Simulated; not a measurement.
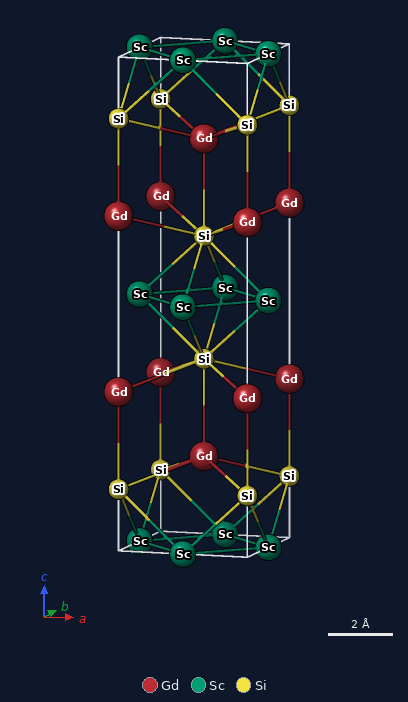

Figure 1. The starting structure (ball-and-stick view of the cell 2 times as large as that of the calculation, set on its symmetry axes, seen slightly off an axis). An atom can appear more than once, as a periodic image.

# Geometry relaxation of GdScSi (part 1 of 3)

- system: GdScSi (I4/mmm, 6 atoms in the cell)
- method: DFT PBEsol, scalar-relativistic, plane waves, PAW, spin-polarised

The structure derives from a Materials Project entry. Figures and captions count atoms from 1; the log counts them from 0 in places.

Input file
```yaml
crystal:
  lattice:
    - [-2.12098208, 2.12098208, 7.81766542]
    - [2.12098208, -2.12098208, 7.81766542]
    - [2.12098208, 2.12098208, -7.81766542]
  atoms:
    - { symbol: Gd, position: [0.67821398, 0.67821398, 0.0], spin: 7.91 }
    - { symbol: Gd, position: [0.32178602, 0.32178602, 0.0], spin: 7.91 }
    - { symbol: Sc, position: [0.0, 0.5, 0.5], spin: 0.15 }
    - { symbol: Sc, position: [0.5, 0.0, 0.5], spin: 0.15 }
    - { symbol: Si, position: [0.87551332, 0.87551332, 0.0] }
    - { symbol: Si, position: [0.12448668, 0.12448668, 0.0] }
basis:
  ecutwfc: 420
kpoints:
  mp_grid: { grid: [10, 10, 10] }
hamiltonian:
  xc: pbesol
scf:
  occupations: { method: gaussian, width: 0.05 }
  lower_state_search: "off"
output:
  forces: true
  stress: true
  eigenvalues: true
  populations: true
  hubbard: { sites: [{ species: Gd, l: f }] }
  write_density: true
  write_potential: true
  elf: true
  volumetric_format: npy
magnetization:
  spin_polarized: true
relax:
  adjacent_minimum: "off"
  f_tol: 0.005
  max_steps: 80
  cell: { stress_tol: 0.05 }
```

Hardware: 8 threads of Arm Neoverse V2, 24 GiB of memory available, shared host.

Command:
```bash
dft run input.yaml --threads 8 --pin off --max-ram 14336MiB --backend cpu --events-out ev --progress --plain --runs-dir out
```

Output
```
basis.fft_grid_basis auto: the FFT boxes are laid along the combinations [[1, -1, 0], [0, 1, 0], [1, 0, 1]] of the cell's own vectors, 5.999, 8.373 and 4.242 Å long. The dense box has 45×60×30 points. Along the cell's own vectors, as sized, it would have 60×60×60, 2.67 times as many. Of the 16 symmetry operations that the crystal satisfies within crystal.symmetry.tolerance (time reversal apart; of a slab, those that keep its plane) the dense box along the cell's own vectors carries 16, and the one as laid loses 14 of those. basis.fft_grid_basis: typed keeps the cell's own vectors: state it where this run's energies or levels are differenced outside the engine with another run's, or held beside a run that keeps those vectors. Those combinations have planes normal to reciprocal vector 3, as the cell's own vectors have. Each planar average written beside output.write_density, output.write_potential has a row for each plane of the box: 30. The volumetric files lie along those combinations, not along the cell's own vectors: a cube or XSF file states them, and fields.json those of NumPy files.
Gd: projections on atomic orbitals take those of the free atom [Kr 4d10] 4f7 5s2 5p6 5d1 6s2, of charge +0.00 (hamiltonian.pseudopotentials.projection_atoms); the dataset's partial waves leave at most 2.5e-4 of an orbital's norm unspanned inside its sphere
Engine: dft, aarch64-unknown-linux-gnu
Pseudopotentials: kind: paw
Pseudopotential: Gd, paw, valence charge 18, recommended cutoff 420 eV (normal), Gd.paw
Pseudopotential: Sc, paw, valence charge 11, recommended cutoff 420 eV (normal), Sc.paw
Pseudopotential: Si, paw, valence charge 4, recommended cutoff 420 eV (normal), Si.paw
Functional definition: PBEsol
  exchange = pbesol_x
  correlation = pbesol_c
Crystal: 6 atoms, lattice volume = 140.673 Å³
Basis set: ecut = 420 eV, 2699 PW (Γ), FFT grids on a1−a2, a2, a1+a3, exchange–correlation on 90×120×60 points (8 copies of the dense FFT grid, shifted against one another)
Bands: 50, of which v1, the nominal top of the filled ones, is band 33 counted from 1 (32 counted from 0)
Symmetry: 16 space group operations
Space group: I4/mmm (ITA 139), of the structure as read, at distance tolerance 5.2e-5 Å
Magnetic group: BNS 139.531 (UNI 1191), of the structure as read, at distance tolerance 5.2e-5 Å
k-points: 102 of 1000
Non-local potential: Gd, projectors of the file, l = 0: 3, l = 1: 2, l = 2: 2, l = 3: 3
Non-local potential: Sc, projectors of the file, l = 0: 3, l = 1: 2, l = 2: 3, l = 3: 1
Non-local potential: Si, projectors of the file, l = 0: 2, l = 1: 2, l = 2: 2
PAW form: soft (Blöchl's): semilocal exchange-correlation on the pseudo side does not see the compensation charge
PAW frozen core: Gd, regenerated for the run's functional, and the local potential with it (the file was generated under x = pbe(κ = 0.804, μ = 0.2195149727645171), c = pbe(β = 0.06672455060314922))
PAW frozen core: Sc, regenerated for the run's functional, and the local potential with it (the file was generated under x = pbe(κ = 0.804, μ = 0.2195149727645171), c = pbe(β = 0.06672455060314922))
PAW frozen core: Si, regenerated for the run's functional, and the local potential with it (the file was generated under x = pbe(κ = 0.804, μ = 0.2195149727645171), c = pbe(β = 0.06672455060314922))
PAW one-centre angular grid: Gd, 590 points (default); XC on 64 Gauss nodes
PAW one-centre angular grid: Sc, 590 points (default); XC on 64 Gauss nodes
PAW one-centre angular grid: Si, 110 points (default); XC on 64 Gauss nodes
Initial density: superposition of atomic densities (chi_scale 0.1, normalization cell, long waves kept (reshape's long-wave potential 0.00 eV rms))
Starting moments: Σ|m| = 16.12 μB on 4 of 6 sites
Initial wavefunctions: pseudopotential atomic-orbital guess
Functional: x = pbesol(κ = 0.804, μ = 0.12345679012345678), c = pbesol(β = 0.046)
SCF iter   1: F=—  HF=-23921.324934 eV  |F-HF|=—  |Δ(HF+E_count)|=         —  Δρ=1.81e-1 (↑1.46e-1 ↓1.81e-1)  dr2=7.49e0  dr2_m=3.43e1  M=15.667 μB ∫|m|=15.912 μB  β_m=0.30  ethr=3.10e-3  ⟨swp⟩=6.5  Hψ=43411  notcnv=0  defer=2
preconditioner: auto → Kerker (q_TF=auto, 2.405 Å⁻¹)  [metal: Δε(μ)=0.004 eV  Ē_g=6.659 eV  σ=0.050 eV  W_gap=0.05  n_scr=32 (ndim 8)  ℏωp=19.8 eV  f_vac=0.000  D(μ)=5.49/eV (n_scr^D=50)]
spin=Collinear: Kerker preconditioning applied to the charge; magnetization (m = ρ↑ − ρ↓) channel mixes plain (no charge-response kernel on spin).
SCF iter   2: F=—  HF=-23923.296297 eV  |F-HF|=—  |Δ(HF+E_count)|=    1.97e0  Δρ=1.22e-1 (↑1.12e-1 ↓1.22e-1)  dr2=2.14e0  dr2_m=1.76e1  M=15.617 μB ∫|m|=15.825 μB  β_m=0.30  ethr=3.10e-3  ⟨swp⟩=3.2  Hψ=19826  notcnv=0  defer=907
SCF iter   3: F=—  HF=-23924.468878 eV  |F-HF|=—  |Δ(HF+E_count)|=    1.17e0  Δρ=8.73e-2 (↑8.06e-2 ↓8.73e-2)  dr2=9.57e-1  dr2_m=9.05e0  M=15.662 μB ∫|m|=15.870 μB  β_m=0.30  ethr=3.10e-3  ⟨swp⟩=2.4  Hψ=13204  notcnv=0  defer=916
SCF iter   4: F=—  HF=-23925.023830 eV  |F-HF|=—  |Δ(HF+E_count)|=   5.55e-1  Δρ=6.12e-2 (↑6.12e-2 ↓5.92e-2)  dr2=2.94e-2  dr2_m=4.67e0  M=15.723 μB ∫|m|=15.917 μB  β_m=0.30  ethr=1.45e-3  ⟨swp⟩=3.1  Hψ=17339  notcnv=0  defer=928
SCF iter   5: F=—  HF=-23925.379203 eV  |F-HF|=—  |Δ(HF+E_count)|=   3.55e-1  Δρ=4.38e-2 (↑4.38e-2 ↓4.37e-2)  dr2=6.94e-3  dr2_m=2.47e0  M=15.714 μB ∫|m|=15.913 μB  β_m=0.30  ethr=4.45e-5  ⟨swp⟩=3.0  Hψ=21555  notcnv=0  defer=934
SCF iter   6: F=—  HF=-23925.563721 eV  |F-HF|=—  |Δ(HF+E_count)|=   1.85e-1  Δρ=3.16e-2 (↑3.16e-2 ↓3.06e-2)  dr2=2.12e-3  dr2_m=1.25e0  M=15.693 μB ∫|m|=15.889 μB  β_m=0.30  ethr=1.05e-5  ⟨swp⟩=2.5  Hψ=18737  notcnv=0  defer=932
SCF iter   7: F=—  HF=-23925.658784 eV  |F-HF|=—  |Δ(HF+E_count)|=   9.51e-2  Δρ=2.26e-2 (↑2.26e-2 ↓2.26e-2)  dr2=1.38e-3  dr2_m=6.57e-1  M=15.691 μB ∫|m|=15.888 μB  β_m=0.30  ethr=3.21e-6  ⟨swp⟩=2.4  Hψ=17909  notcnv=0  defer=934
Mixer restart at iter 7: flushing history
spin-set hold released at iteration 7 (site moments contracting): the magnetisation degrees of freedom join the quasi-Newton model from the next iteration; the mixer history was flushed
SCF iter   8: F=—  HF=-23925.709571 eV  |F-HF|=—  |Δ(HF+E_count)|=   5.08e-2  Δρ=1.63e-2 (↑1.62e-2 ↓1.63e-2)  dr2=1.68e-3  dr2_m=3.41e-1  M=15.687 μB ∫|m|=15.885 μB  β_m=0.65  ethr=2.09e-6  ⟨swp⟩=2.1  Hψ=17553  notcnv=0  defer=934
SCF iter   9: F=—  HF=-23925.766564 eV  |F-HF|=—  |Δ(HF+E_count)|=   5.70e-2  Δρ=5.75e-4 (↑5.75e-4 ↓4.65e-4)  dr2=1.46e-3  dr2_m=9.91e-5  M=15.683 μB ∫|m|=15.882 μB  β_m=0.76  ethr=2.09e-6  ⟨swp⟩=3.2  Hψ=20664  notcnv=0  defer=933
SCF iter  10: F=—  HF=-23925.766469 eV  |F-HF|=—  |Δ(HF+E_count)|=   9.53e-5  Δρ=3.56e-4 (↑1.71e-4 ↓3.56e-4)  dr2=3.91e-4  dr2_m=3.96e-5  M=15.682 μB ∫|m|=15.877 μB  β_m=0.68  ethr=2.09e-6  ⟨swp⟩=2.1  Hψ=17667  notcnv=0  defer=927
SCF iter  11: F=—  HF=-23925.766377 eV  |F-HF|=—  |Δ(HF+E_count)|=   9.18e-5  Δρ=2.06e-4 (↑2.04e-4 ↓2.06e-4)  dr2=2.28e-4  dr2_m=2.00e-5  M=15.690 μB ∫|m|=15.886 μB  β_m=0.65  ethr=5.92e-7  ⟨swp⟩=2.0  Hψ=16313  notcnv=0  defer=927
SCF iter  12: F=—  HF=-23925.766366 eV  |F-HF|=—  |Δ(HF+E_count)|=   1.07e-5  Δρ=1.12e-4 (↑9.66e-5 ↓1.12e-4)  dr2=3.07e-5  dr2_m=1.08e-5  M=15.693 μB ∫|m|=15.888 μB  β_m=0.82  ethr=3.46e-7  ⟨swp⟩=2.3  Hψ=14656  notcnv=0  defer=927
SCF iter  13: F=—  HF=-23925.766484 eV  |F-HF|=—  |Δ(HF+E_count)|=   1.18e-4  Δρ=9.94e-5 (↑9.94e-5 ↓4.98e-5)  dr2=1.45e-5  dr2_m=5.38e-6  M=15.700 μB ∫|m|=15.894 μB  β_m=0.76  ethr=4.66e-8  ⟨swp⟩=2.0  Hψ=16217  notcnv=0  defer=927
SCF iter  14: F=—  HF=-23925.766496 eV  |F-HF|=—  |Δ(HF+E_count)|=   1.20e-5  Δρ=5.14e-5 (↑5.14e-5 ↓4.38e-5)  dr2=1.18e-6  dr2_m=2.74e-6  M=15.707 μB ∫|m|=15.900 μB  β_m=0.88  ethr=2.19e-8  ⟨swp⟩=2.0  Hψ=15250  notcnv=0  defer=927
SCF iter  15: F=—  HF=-23925.766512 eV  |F-HF|=—  |Δ(HF+E_count)|=   1.53e-5  Δρ=1.99e-5 (↑1.85e-5 ↓1.99e-5)  dr2=6.11e-7  dr2_m=3.80e-7  M=15.719 μB ∫|m|=15.912 μB  β_m=0.94  ethr=1.78e-9  ⟨swp⟩=3.1  Hψ=17748  notcnv=0  defer=927
SCF iter  16: F=—  HF=-23925.766514 eV  |F-HF|=—  |Δ(HF+E_count)|=   2.13e-6  Δρ=1.06e-5 (↑1.06e-5 ↓5.46e-6)  dr2=6.02e-7  dr2_m=6.01e-8  M=15.723 μB ∫|m|=15.916 μB  β_m=0.97  ethr=9.25e-10  ⟨swp⟩=2.2  Hψ=16132  notcnv=0  defer=927
iter 17 did not close the SCF: its close was put off until two iterations running show no level that it waits for move by more than its bar (scf_convergence_deferred on its scf_iter line)
SCF iter  17: F=-23925.766514 eV  HF=-23925.766514 eV  |F-HF|=1.18e-8  |Δ(HF+E_count)|=   2.94e-7  Δρ=1.90e-6 (↑1.20e-6 ↓1.90e-6)  dr2=2.03e-8  dr2_m=1.31e-9  M=15.725 μB ∫|m|=15.919 μB  β_m=0.98  ethr=1.52e-10  ⟨swp⟩=17.4  Hψ=80414  notcnv=0
iter 18 did not close the SCF: its close was put off until two iterations running show no level that it waits for move by more than its bar (scf_convergence_deferred on its scf_iter line)
SCF iter  18: F=-23925.766514 eV  HF=-23925.766514 eV  |F-HF|=2.55e-10  |Δ(HF+E_count)|=   4.10e-9  Δρ=3.31e-7 (↑3.06e-7 ↓3.31e-7)  dr2=6.83e-10  dr2_m=3.61e-11  M=15.725 μB ∫|m|=15.919 μB  β_m=0.99  ethr=3.07e-11  ⟨swp⟩=6.1  Hψ=55221  notcnv=0
SCF iter  19: F=-23925.766514 eV  HF=-23925.766514 eV  |F-HF|=3.64e-12  |Δ(HF+E_count)|=  1.96e-10  Δρ=6.77e-8 (↑5.31e-8 ↓6.77e-8)  dr2=2.41e-11  dr2_m=2.44e-12  M=15.725 μB ∫|m|=15.919 μB  ethr=1.03e-12  ⟨swp⟩=5.0  Hψ=49268  notcnv=0
SCF 1 converged in 19 iterations: F = -23925.766514 eV  dr2 = 2.41e-11
  greatest PAW one-centre occupation: 0.998 electrons in one spin orbital (limit 2), on the Gd atom at site 1 (counted from 0), in its partial waves of l = 0
relax step   1: F+E_penalty+E_count = -23925.76651400 eV  Δ(F+E_penalty+E_count) = +0.000e0 eV  max|allowed force component| = 1.036e-1 eV/Å  Δτ_max = 0.0000 Å  P = -3.335 GPa  Ω = 140.673 Å³  (19 SCF iters, accepted)
Crystal: 6 atoms, lattice volume = 129.644 Å³
Basis set: ecut = 420 eV, 2549 PW (Γ), FFT grids on a1−a2, a2, a1+a3, exchange–correlation on 90×120×60 points (8 copies of the dense FFT grid, shifted against one another)
Initial density: handed on by an earlier stage of this run
Starting moments: Σ|m| = 16.12 μB on 4 of 6 sites; this step starts from the density that it was given
Initial wavefunctions: those handed on with the density
iter 1 solved again at ethr=2.02e-4 eV; its pass at ethr=3.10e-3 eV (dr2=1.34e-1 eV) is discarded
```

The PBEsol cell relaxation behind this (6 atoms in its input) needed 1.8 min of wall time on 8 threads of Arm Neoverse V2. The machine was shared with other jobs. The program was a development build.
